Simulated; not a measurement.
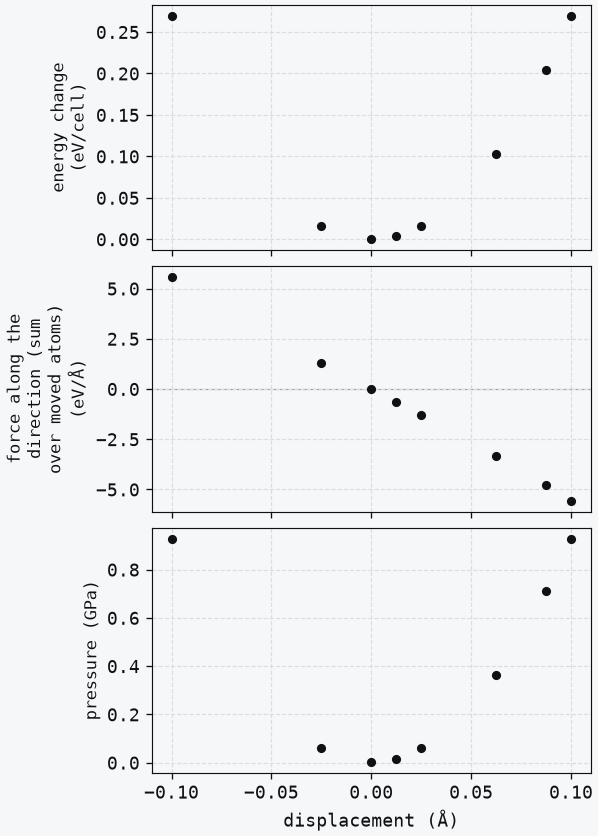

The figure shows the energy change, force along the direction (sum over moved atoms) and pressure against displacement for Ta₂O₅, space group I4/mmm (No. 139).

Structure:
```yaml
crystal:
  lattice:
    - [-2.62356, 2.62356, 4.77571]
    - [2.62356, -2.62356, 4.77571]
    - [2.62356, 2.62356, -4.77571]
  atoms:
    - { symbol: Ta, position: [0.19725, 0.19725, 0.00000] }
    - { symbol: Ta, position: [0.80275, 0.80275, 0.00000] }
    - { symbol: O, position: [0.00000, 0.00000, 0.00000] }
    - { symbol: O, position: [0.50000, 0.00000, 0.00000] }
    - { symbol: O, position: [0.00000, 0.50000, 0.00000] }
    - { symbol: O, position: [0.00000, 0.00000, 0.50000] }
    - { symbol: O, position: [0.50000, 0.50000, 0.50000] }
```

How it was computed, with an electronic-structure code: all atoms of one element of a crystal moved along a line, all else fixed, by plane-wave density functional theory with PAW datasets, free energies less that of the undisturbed cell, pressure positive in compression; scalar-relativistic. Level: r2SCAN, no spin polarisation.

wave cutoff 500 eV; k mesh 8×8×8; occupations Gaussian; smearing width 0.05 eV; k shift (0, 0, 0) (mesh steps); start relaxed; moved element O; direction (0, 0, 1) (Cartesian unit vector).

The points at displacement −0.075, −0.025, 0.05 and 0.1 follow from computed ones by symmetry.

The points at displacement −0.0750 Å, −0.0500 Å, 0.0375 Å, 0.0500 Å and 0.0750 Å are left out of the plot. What values does the calculation give there?

```json
{"displacement (Å)": "-0.0750", "energy change (eV/cell)": "0.1493", "force along the direction (sum over moved atoms) (eV/Å)": "4.1", "pressure (GPa)": "0.522"}
{"displacement (Å)": "-0.0500", "energy change (eV/cell)": "0.0657", "force along the direction (sum over moved atoms) (eV/Å)": "2.6", "pressure (GPa)": "0.233"}
{"displacement (Å)": "0.0375", "energy change (eV/cell)": "0.0368", "force along the direction (sum over moved atoms) (eV/Å)": "-2.0", "pressure (GPa)": "0.133"}
{"displacement (Å)": "0.0500", "energy change (eV/cell)": "0.0657", "force along the direction (sum over moved atoms) (eV/Å)": "-2.6", "pressure (GPa)": "0.233"}
{"displacement (Å)": "0.0750", "energy change (eV/cell)": "0.1493", "force along the direction (sum over moved atoms) (eV/Å)": "-4.1", "pressure (GPa)": "0.522"}
```

Time and hardware: 9 of the runs behind this (r2SCAN single point; inputs of 7 atoms) took 11 to 65 s of wall time each (median 11 s), on 2 threads of AMD EPYC (Zen 3) or Intel Xeon 6975P-C (Granite Rapids). Launch command: `dft run input.yaml --threads 2 --pin off --max-ram 5120MiB --backend cpu --events-out ev --progress --plain --runs-dir out`. The hosts were shared, so the times are rough. The program was a development build.
